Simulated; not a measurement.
**Two runs on WN2**

System: WN2 (P-6m2, 3 atoms in the cell).
Method of run 1: DFT PBE, scalar-relativistic, plane waves, PAW, no spin polarisation.

The structure derives from a Materials Project entry. Text and figures count atoms from 1; the logs count them from 0 in places.

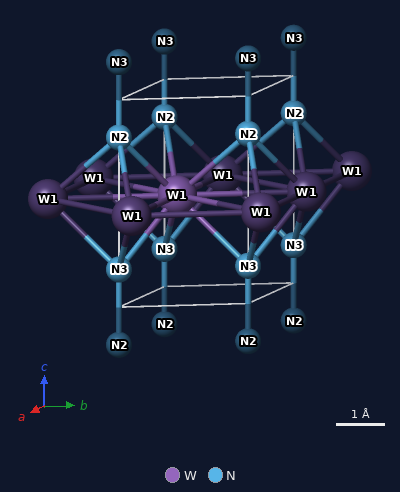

The structure as given in the input (ball-and-stick view of the cell of the calculation, seen slightly off an axis; neighbours outside the cell are drawn fainter; atoms are numbered from 1 in the order of the input).

**The input, run 1**
```yaml
crystal:
  lattice:
    - [2.7444485053, 0.0, 0.0]
    - [-1.3722242526, 2.376762125, 0.0]
    - [0.0, 0.0, 4.405300641]
  atoms:
    - { symbol: W, position: [0.6666666667, 0.3333333333, 0.5] }
    - { symbol: "N", position: [1.0, 0.0, 0.81824904] }
    - { symbol: "N", position: [1.0, 0.0, 0.18175096] }
basis:
  ecutwfc: 420
kpoints:
  mp_grid: { grid: [12, 12, 8] }
hamiltonian:
  xc: pbe
scf:
  occupations: { method: gaussian, width: 0.05 }
output:
  forces: true
  stress: true
  eigenvalues: true
```

Launched with:
```bash
dft run input.yaml --threads 1 --pin off --max-ram 2560MiB --backend cpu --events-out ev --progress --plain --runs-dir out
```

Hardware: 1 thread of Intel Xeon (Granite Rapids), 32 GiB of memory available, shared host.

**Output, shortened to warnings, some set-up lines, iterations and results (run 1)**
```
Basis set: ecut = 420 eV, 573 PW (Γ), exchange–correlation on 40×40×60 points (8 copies of the dense FFT grid, shifted against one another)
Symmetry: 12 space group operations
k-points: 95 of 1152 (time reversal used)
Initial density: superposition of atomic densities (neutral atoms: chi_scale 0, normalization atom), corrected by the library's trained network
[...]
SCF iter   1: F=—  HF=-11152.302968 eV  |F-HF|=—  |Δ(HF+E_count)|=         —  Δρ=1.65e-2  dr2=1.22e-1  ethr=1.77e-3  ⟨swp⟩=6.0  Hψ=8361  notcnv=0
SCF iter   2: F=—  HF=-11152.287733 eV  |F-HF|=—  |Δ(HF+E_count)|=   1.52e-2  Δρ=5.81e-3  dr2=1.09e-2  ethr=5.06e-4  ⟨swp⟩=2.0  Hψ=2517  notcnv=0
SCF iter   3: F=—  HF=-11152.287359 eV  |F-HF|=—  |Δ(HF+E_count)|=   3.75e-4  Δρ=1.19e-3  dr2=2.31e-4  ethr=4.55e-5  ⟨swp⟩=1.9  Hψ=1658  notcnv=0
SCF iter   4: F=—  HF=-11152.287441 eV  |F-HF|=—  |Δ(HF+E_count)|=   8.26e-5  Δρ=2.84e-4  dr2=8.33e-6  ethr=9.64e-7  ⟨swp⟩=2.1  Hψ=2154  notcnv=0
SCF iter   5: F=—  HF=-11152.287452 eV  |F-HF|=—  |Δ(HF+E_count)|=   1.07e-5  Δρ=4.29e-5  dr2=1.50e-7  ethr=3.47e-8  ⟨swp⟩=2.1  Hψ=2507  notcnv=0
SCF iter   6: F=-11152.287452 eV  HF=-11152.287452 eV  |F-HF|=4.92e-9  |Δ(HF+E_count)|=   1.75e-7  Δρ=6.72e-6  dr2=3.37e-9  ethr=4.17e-10  ⟨swp⟩=6.7  Hψ=7336  notcnv=0
SCF 1 converged in 6 iterations: F = -11152.287452 eV  dr2 = 3.37e-9
SCF converged after 6 iterations
Free energy (F): -11152.287452 eV
Harris-Foulkes:  -11152.287452 eV  (|F-HF|=4.92e-9)
Internal energy: -11152.287140 eV  (E = F + TS)
E sigma→0 (E₀):  -11152.287296 eV
Entropy (-TS):   -0.000313 eV (-0.104 meV/atom)
Fermi energy:    16.901500 eV
--- Per-component energies (eV) ---
  E_band       = -88.064871
  E_kinetic    = 710.725674
  E_local      = -1095.436842  (includes V_loc(G=0)·N_el)
  E_nonlocal   = 90.140506
  E_hartree    = 379.775537
  E_xc         = -386.711870
  E_vxc        = -391.091233  (∫ρ·V_xc dr)
  E_paw        = -8815.938503  (= ΣΔE_a)
  E_vpaw       = -161.954486  (= ΣTr[D̂ρ^β])
  E_aug_tail   = 0.000129  (compensation charges beyond the density's cutoff)
  E_ewald      = -2034.841770
  E_smearing   = -0.000313  (= −TS)
  E_closure    = 0.000000  (closes the sum)
  Σ components = -11152.287452   (vs F -11152.287452, Δ=0.00e0)
--- Forces (eV/Å), atoms counted from 1 ---
  atom   1  W      0.00000000     0.00000000     0.00000000
  atom   2  N      0.00000000     0.00000000     0.49646991
  atom   3  N      0.00000000     0.00000000    -0.49646991
  max |Σ_I F_I| component: 9.99e-16 eV/Å
--- Stress (GPa, compression-positive) ---
       38.327426      -0.000000       0.000000
        0.000000      38.327426       0.000000
        0.000000       0.000000     -80.971015
  P = ⅓ Tr σ = -1.4387 GPa (-14.387 kbar)
```

For run 2 the input was changed thus:
```diff
+  xc_grid: 4
+  hubbard: { sites: [{ species: W, l: d, u_eff: 3.0 }], double_counting: amf }
```

Predict how the results change.

The total energies belong to different models, so their difference says nothing on which is more stable or more accurate. The largest force goes from 0.496 to 0.572 eV/Å. The SCF takes 8 iterations against 6. The two runs start from different initial densities, which also moves the count.

**Output, shortened to warnings, some set-up lines, iterations and results (run 2)**
```
Basis set: ecut = 420 eV, 573 PW (Γ), exchange–correlation on 80×80×120 points (64 copies of the dense FFT grid, shifted against one another)
Symmetry: 12 space group operations
k-points: 95 of 1152 (time reversal used)
Initial density: superposition of atomic densities (chi_scale 0.1, normalization cell, long waves of neutral atoms under a Hubbard term (reshape's long-wave potential 0.02 eV rms, cloud 2.33 Å wide))
[...]
SCF iter   1: F=—  HF=-11152.882961 eV  |F-HF|=—  |Δ(HF+E_count)|=         —  Δρ=9.17e-2  dr2=1.79e0  ethr=3.10e-3  ⟨swp⟩=6.1  Hψ=8303  notcnv=0
SCF iter   2: F=—  HF=-11152.322428 eV  |F-HF|=—  |Δ(HF+E_count)|=   5.61e-1  Δρ=3.31e-2  dr2=1.10e-1  ethr=3.10e-3  ⟨swp⟩=2.4  Hψ=3284  notcnv=0
SCF iter   3: F=—  HF=-11152.351953 eV  |F-HF|=—  |Δ(HF+E_count)|=   2.95e-2  Δρ=1.53e-2  dr2=7.20e-2  ethr=4.58e-4  ⟨swp⟩=2.1  Hψ=2595  notcnv=0
SCF iter   4: F=—  HF=-11152.370812 eV  |F-HF|=—  |Δ(HF+E_count)|=   1.89e-2  Δρ=1.70e-2  dr2=1.46e-1  ethr=3.00e-4  ⟨swp⟩=2.6  Hψ=2921  notcnv=0
SCF iter   5: F=—  HF=-11152.347959 eV  |F-HF|=—  |Δ(HF+E_count)|=   2.29e-2  Δρ=1.00e-3  dr2=1.46e-4  ethr=3.00e-4  ⟨swp⟩=2.1  Hψ=2518  notcnv=0
SCF iter   6: F=—  HF=-11152.348090 eV  |F-HF|=—  |Δ(HF+E_count)|=   1.32e-4  Δρ=2.81e-4  dr2=1.05e-5  ethr=6.10e-7  ⟨swp⟩=2.8  Hψ=3139  notcnv=0
SCF iter   7: F=—  HF=-11152.348096 eV  |F-HF|=—  |Δ(HF+E_count)|=   6.20e-6  Δρ=5.94e-5  dr2=8.21e-7  ethr=4.37e-8  ⟨swp⟩=2.8  Hψ=2610  notcnv=0
SCF iter   8: F=-11152.348097 eV  HF=-11152.348097 eV  |F-HF|=1.90e-8  |Δ(HF+E_count)|=   1.74e-7  Δρ=1.03e-5  dr2=3.21e-8  ethr=4.17e-10  ⟨swp⟩=6.2  Hψ=7210  notcnv=0
SCF 1 converged in 8 iterations: F = -11152.348097 eV  dr2 = 3.21e-8
SCF converged after 8 iterations
Free energy (F): -11152.348097 eV
Harris-Foulkes:  -11152.348097 eV  (|F-HF|=1.90e-8)
Internal energy: -11152.347795 eV  (E = F + TS)
E sigma→0 (E₀):  -11152.347946 eV
Entropy (-TS):   -0.000301 eV (-0.100 meV/atom)
Fermi energy:    16.869166 eV
--- Per-component energies (eV) ---
  E_band       = -88.223670
  E_kinetic    = 710.768184
  E_local      = -1095.425807  (includes V_loc(G=0)·N_el)
  E_nonlocal   = 90.133725
  E_hartree    = 379.744376
  E_xc         = -386.704731
  E_vxc        = -391.081039  (∫ρ·V_xc dr)
  E_hubbard    = -0.070424  (on-site DFT+U / exact-exchange correction)
  E_vhub       = -0.140824  (the Hubbard potential's part of the band-sum identity)
  E_paw        = -8815.951476  (= ΣΔE_a)
  E_vpaw       = -161.971602  (= ΣTr[D̂ρ^β])
  E_aug_tail   = 0.000129  (compensation charges beyond the density's cutoff)
  E_ewald      = -2034.841770
  E_smearing   = -0.000301  (= −TS)
  E_closure    = -0.000000  (closes the sum)
  Σ components = -11152.348097   (vs F -11152.348097, Δ=0.00e0)
DFT+U double counting: amf (around mean field; hamiltonian.hubbard.double_counting)
--- Forces (eV/Å), atoms counted from 1 ---
  atom   1  W      0.00000000     0.00000000     0.00000000
  atom   2  N      0.00000000     0.00000000     0.57214992
  atom   3  N      0.00000000     0.00000000    -0.57214992
  max |Σ_I F_I| component: 7.40e-16 eV/Å
--- Stress (GPa, compression-positive) ---
       38.737558       0.000000       0.000000
       -0.000000      38.737558       0.000000
        0.000000       0.000000     -82.024443
  P = ⅓ Tr σ = -1.5164 GPa (-15.164 kbar)
Occupation matrices written to [file]
```

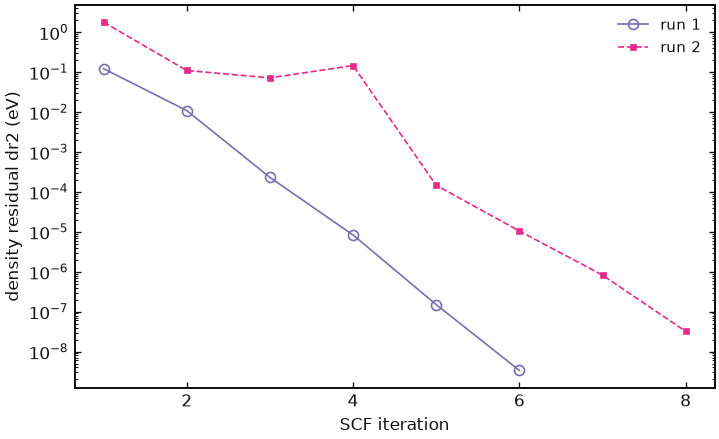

Convergence of the two runs: density residual dr2 against the SCF iteration. Run 1 takes 6 iterations in all, and run 2 takes 8.

**The two runs side by side**

| quantity | run 1 | run 2 |
| --- | --- | --- |
| outcome | converged | converged |
| free energy per atom (eV) | −3717.4292 | −3717.4494 |
| gap on the mesh (eV) | 0.00 | 0.00 |
| pressure (GPa) | −1.44 | −1.52 |
| largest force (eV/Å) | 0.496 | 0.572 |
| SCF iterations | 6 | 8 |
| irreducible k-points | 95 | 95 |
| plane waves at Γ | 573 | 573 |
| wall time (shared host) | 1.8 s | 4.3 s |

For both runs: Spin–orbit coupling is left out, which matters for W.
